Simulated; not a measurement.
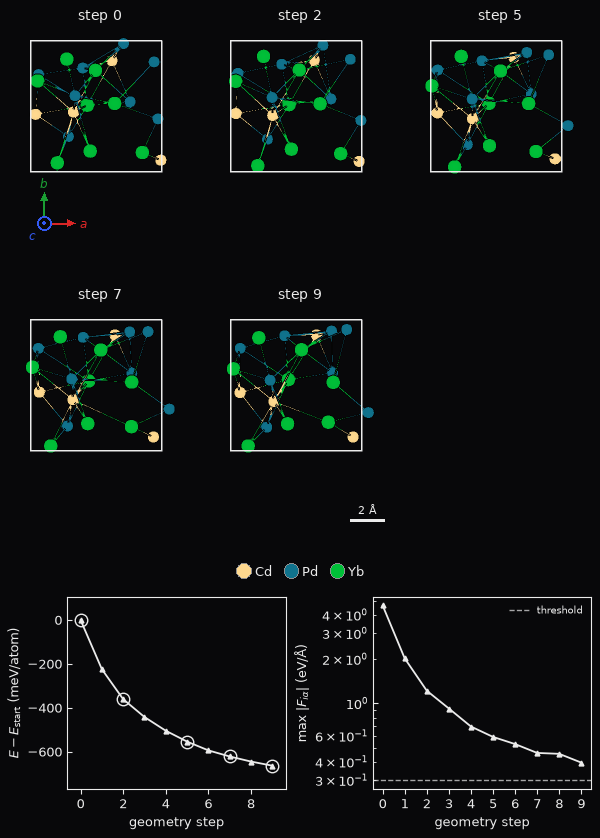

Frames of a relaxation of an amorphous cell of composition Yb2CdPd2 (coarse preliminary run), marked on the history of the run. The picture is a ball-and-stick view of the cell of the calculation, seen along the c axis.

These are results of DFT PBE, scalar-relativistic, plane waves, PAW, not measurements. Set-up: plane-wave cutoff 420 eV; k-point mesh 1 × 1 × 1; occupations gaussian; smearing width 0.1 eV; no spin polarisation; atoms relaxed in a fixed cell; force threshold 0.3 eV/Å; at most 10 steps.

> What happens along the run?

The relaxation stopped without meeting its thresholds, so the last structure isn't shown to be converged. It used up its limit of 10 steps. After 9 geometry steps the energy has fallen by 663 meV per atom. The largest force component goes from 4.6 to 0.4 eV/Å. The atom that moves furthest is a Yb atom (1.20 Å along [2 0 1]). By element the largest moves are Yb 1.20 Å, Pd 1.14 Å, Cd 0.73 Å. The lattice vectors keep their values. Among the contacts that change: Pd–Yb 2.422 → 3.833 Å, Cd–Yb 4.792 → 3.494 Å, Pd–Yb 4.095 → 2.818 Å, Cd–Pd 4.334 → 3.163 Å. New near contacts form, among them: Cd–Cd (3.63 → 2.86 Å), Cd–Yb (3.72 → 3.04 Å), Pd–Pd (3.55 → 2.67 Å), Pd–Pd (3.85 → 2.72 Å). Near contacts open, among them: Pd–Yb (2.42 → 3.83 Å). Bond angles that change, for instance: Yb–Pd–Yb 129.8° → 76.3°, Yb–Pd–Yb 136.3° → 85.4°, Cd–Pd–Yb 168.4° → 119.7°. The run took 22 s on 8 threads of Intel(R) Xeon(R) 6975P-C (Granite Rapids) (shared host), peak memory 0.81 GiB. From step 0 to 2: a Yb atom moves most (0.38 Å), energy −361 meV per atom. From step 2 to 5: a Yb atom moves most (0.56 Å), energy −193 meV per atom. From step 5 to 7: a Yb atom moves most (0.39 Å), energy −67.7 meV per atom. From step 7 to 9: a Yb atom moves most (0.39 Å), energy −41.9 meV per atom.

```csv
step,"E − E(0), meV/atom","largest force component, eV/Å"
0,0.00,4.6323
1,-224.11,2.0221
2,-360.59,1.2187
3,-441.66,0.9227
4,-504.17,0.6958
5,-553.63,0.5912
6,-593.58,0.5285
7,-621.36,0.4601
8,-644.49,0.4537
9,-663.24,0.3953
```

Limits of the set-up: the k-point mesh may be coarse for a cell with partly filled bands; the periodic images lie only 7.9 Å apart, so the values are limited by the cell's size; 4f states are treated without a Hubbard U.
